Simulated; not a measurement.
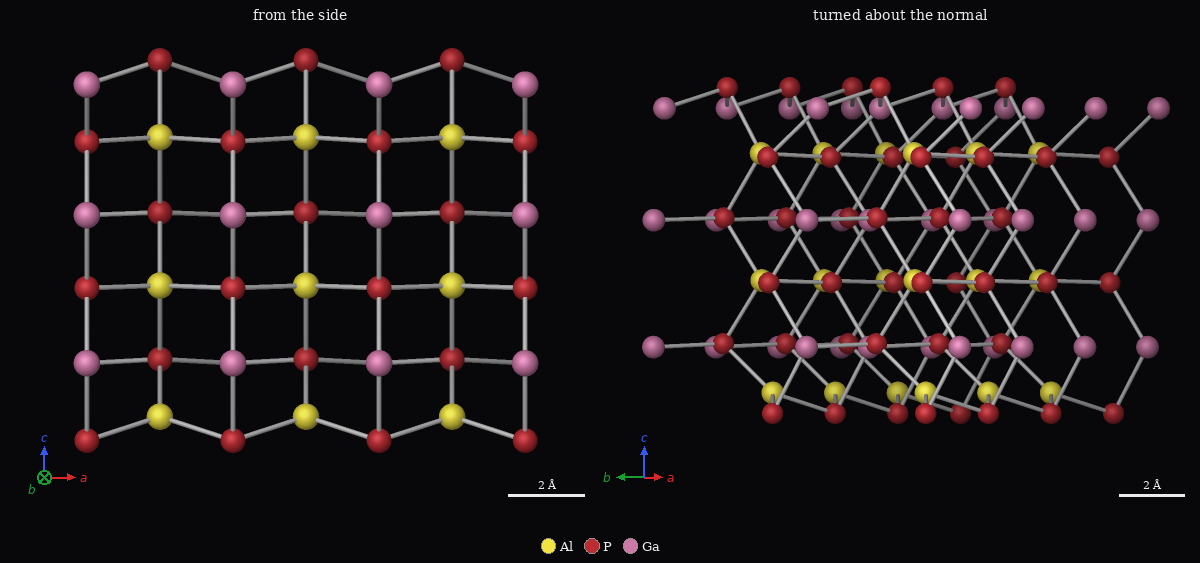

A ball-and-stick picture of a periodic slab, seen from the side and turned about the normal. The surface normal points up in side views; the vacuum is left out. 3×2 cells are drawn in the plane, with atoms at the edges repeated.

The cell holds 3 Al, 3 Ga, 6 P. The slab was cut from bulk AlGaP2 (P-4m2).

**What do the upper and lower surfaces expose?**

The top face ends in P, the bottom face in P.

**Read the thickness off the scale bar.**

About 10 Å from the lowest to the highest atom.

**How are the atomic planes stacked?**

Eight planes: P / Ga / AlP / GaP / AlP / GaP / Al / P.

**What facet is shown?**

(1 0 0).

Theory: DFT PBE, scalar-relativistic, plane waves, PAW. Numerical settings: a 420 eV plane-wave basis, a 7×5×1 k-point grid, Gaussian smearing of 0.05 eV, no spin polarisation.

**What band alignment to vacuum does the top face give?**

The valence edge lies 5.59 eV below it (ionisation potential) and the conduction edge 4.32 eV (electron affinity). These are Kohn-Sham band edges, only estimates of the true removal and addition energies, and on cut faces they can belong to dangling-bond states in place of the bulk bands.

Origin of the cell: a structure listed in the Materials Project, from which, or from its relaxed cell, a slab was cut. The atoms were relaxed in a fixed cell with DFT PBE, scalar-relativistic, plane waves, PAW.

Cost: the PBE relaxation behind this (12 atoms in its input) took 7.2 min on one thread of Intel Xeon at 2.5 GHz (Skylake/Cascade Lake), with a peak memory of 0.74 GiB. Launch command: `dft run input.yaml --threads 1 --pin off --max-ram 2560MiB --backend cpu --events-out ev --progress --plain --runs-dir out`. The host was shared, so the time is rough. The program was a development build.
